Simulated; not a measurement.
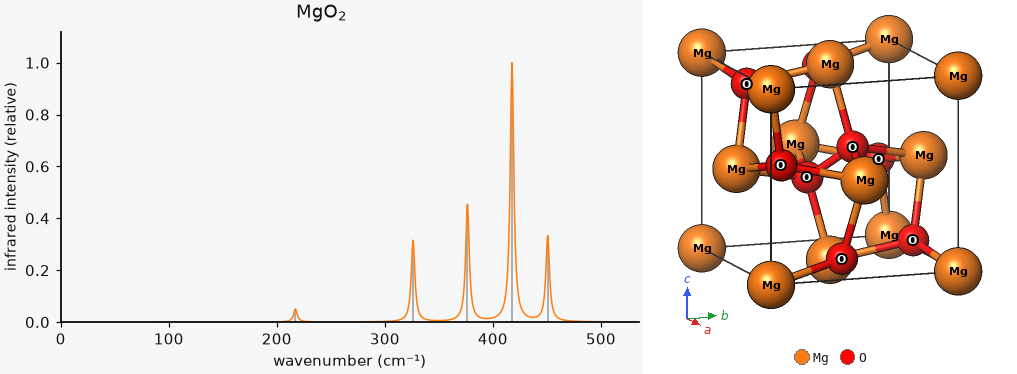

The figure shows the infrared spectrum of the zone-centre phonons for MgO₂, space group Pa-3 (No. 205). Lines are broadened by Lorentzians of 4 cm⁻¹ full width; the spectrum is scaled to its strongest line. These are zero-field (TO) frequencies; inactive modes don't show. The conventional cell is drawn beside the plot.

The given structure:
```yaml
crystal:
  lattice:
    - [4.84100, 0.00000, 0.00000]
    - [0.00000, 4.84100, 0.00000]
    - [0.00000, 0.00000, 4.84100]
  atoms:
    - { symbol: Mg, position: [0.00000, 0.50000, 0.50000] }
    - { symbol: Mg, position: [0.50000, 0.50000, 0.00000] }
    - { symbol: Mg, position: [0.50000, 0.00000, 0.50000] }
    - { symbol: Mg, position: [0.00000, 0.00000, 0.00000] }
    - { symbol: O, position: [0.41163, 0.08837, 0.91163] }
    - { symbol: O, position: [0.08837, 0.91163, 0.41163] }
    - { symbol: O, position: [0.91163, 0.41163, 0.08837] }
    - { symbol: O, position: [0.58837, 0.58837, 0.58837] }
    - { symbol: O, position: [0.41163, 0.41163, 0.41163] }
    - { symbol: O, position: [0.08837, 0.58837, 0.91163] }
    - { symbol: O, position: [0.91163, 0.08837, 0.58837] }
    - { symbol: O, position: [0.58837, 0.91163, 0.08837] }
```

Method: perturbation theory at the zone centre of a relaxed insulator, optical modes (intensities summed over a level), dielectric tensors and Born charges, a negative frequency is imaginary, spin-unpolarised plane waves. Level: PBEsol.

- periodic directions: 3
- potentials: PAW
- wave cutoff: 420 eV
- k mesh: 4×4×4

Question: Which are the strongest infrared lines?

Answer: The strongest infrared line is at 417.7 cm⁻¹, followed by 376.5 (45 % of it), 450.8 (33 % of it) and 326.1 (32 % of it).

The computed values:

```csv
frequency (cm⁻¹),degeneracy,infrared ((debye/Å)²/amu)
216.1,2,0
217.2,3,1.98
230.2,1,0
326.1,3,12.4
362.2,1,0
376.5,3,17.7
401.2,3,0
417.7,3,39.1
425.7,2,0
432.4,2,0
450.8,3,13
455.3,3,0
893.4,3,0
903.7,1,0
```

Cost: the PBEsol phonon run behind this took 95 s on 4 threads of Intel Xeon at 2.5 GHz (Skylake/Cascade Lake), with a peak memory of 1.2 GiB. Launch command: `dft run input.yaml --threads 4 --pin off --max-ram 7372MiB --backend cpu --events-out ev --progress --plain --runs-dir out`. The host was shared, and the program was a development build.
